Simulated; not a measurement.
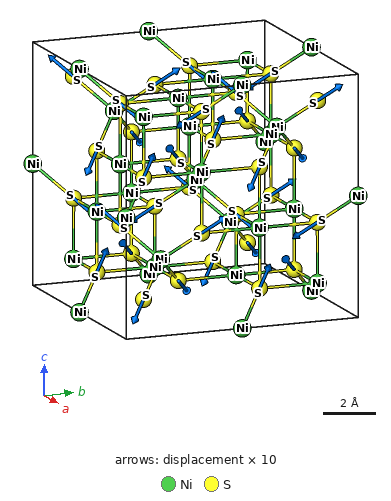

This is a relaxation of crystalline Ni₃S₄ (built on the database_227 type) (coarse preliminary run). The starting structure is drawn; blue arrows show the displacements (the part carried along by the change of the cell is left out), 10 times their true length.

Style: ball-and-stick. Shown: the conventional cell (4 times the calculation's cell), slightly off an axis. Lengths and directions refer to the drawn axes.

Case: structure reported for this formula (Fd-3m, No. 227).

Level of theory: DFT PBE, scalar-relativistic, plane waves, PAW. (plane-wave cutoff 420 eV; k-point mesh 4 × 4 × 4; occupations gaussian; smearing width 0.1 eV; no spin polarisation; cell and atoms relaxed; force threshold 0.04 eV/Å; at most 70 steps)

Atoms of which element are displaced furthest, and by how much?

Answer. Sulfur: up to 0.13 Å, against 0.00 Å for nickel.

What did the optimiser do to the structure, and how much energy did it gain?

Answer. The largest moves relative to the cell, 0.13 Å, are those of S atoms. Ni stays in place. The drawn cell changes as follows: a = b = c 9.650 → 9.458 Å (−2.0 %); the volume changes by −5.9 %. Among the contacts that change: Ni–S 2.408 → 2.286 Å, Ni–S 2.098 → 2.188 Å. Among the angles between lasting bonds that change: S–Ni–S 90.2° → 94.1°, S–Ni–S 89.8° → 85.9°, Ni–S–Ni 90.2° → 94.0°. The space group stays Fd-3m (No. 227). The energy falls by 107 meV per atom in 3 accepted moves (4 points after the start). The largest force component goes from 1.3 to 0.0042 eV/Å. Pressure: −5.57 GPa at the start and 0.00 GPa at the end. The SCF was repeated once at an unchanged geometry on a basis and grid sized afresh for the cell, which shifted the energy by 0.2 meV per atom at most. Cost: 57 s on 1 thread of Intel(R) Xeon(R) Platinum 8375C CPU @ 2.90GHz (Ice Lake), with other jobs on the host, peak memory 0.62 GiB.
